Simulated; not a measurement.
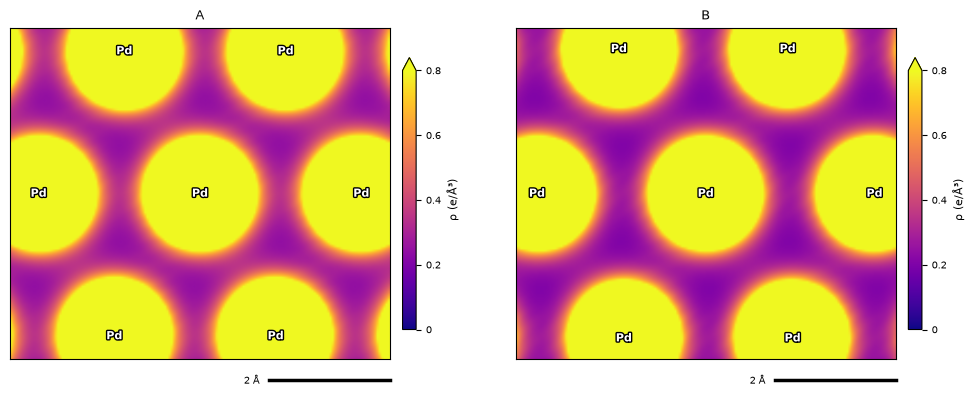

Pd. The valence charge density (pseudo) of two cells that differ in size and shape, on the (100) plane of each (indices in the axes of the calculation cell), at one length scale and on one colour scale; one has 13.8 and the other 15.2 Å³ an atom.

Space group I4/mmm.

Theory: DFT PBEsol, scalar-relativistic, plane waves, PAW.

In a PAW calculation such maps are meaningful between the atoms, not at the nuclei.

The larger cell:

```yaml
crystal:
  lattice:
    - [0.00000, 1.94490, 2.00325]
    - [1.94490, 0.00000, 2.00325]
    - [1.94490, 1.94490, 0.00000]
  atoms:
    - { symbol: Pd, position: [0.00000, 0.00000, 0.00000] }
```

The smaller cell: a = 2.669 Å, b = 2.669 Å, c = 2.751 Å, α = 58.99°, β = 58.99°, γ = 62.02°.

Which panel shows the smaller cell, and what does the compression change?

Answer. Panel A is the smaller cell, by 9 % in volume. From the larger cell to the smaller, the shortest Pd–Pd contact goes from 2.75 to 2.67 Å, and the density at its midpoint from 0.3 to 0.35 e/Å³; the pressure goes from −7 to 12 GPa.

Cost: of two timed runs behind this (PBEsol single point), the shorter took 9.8 s of wall time and the longer 9.9 s, on one thread of Arm Neoverse V1. Launch command: `dft run input.yaml --threads 1 --pin off --max-ram 2560MiB --backend cpu --events-out ev --progress --plain --runs-dir out`. The hosts were shared with other jobs. The program was a development build.
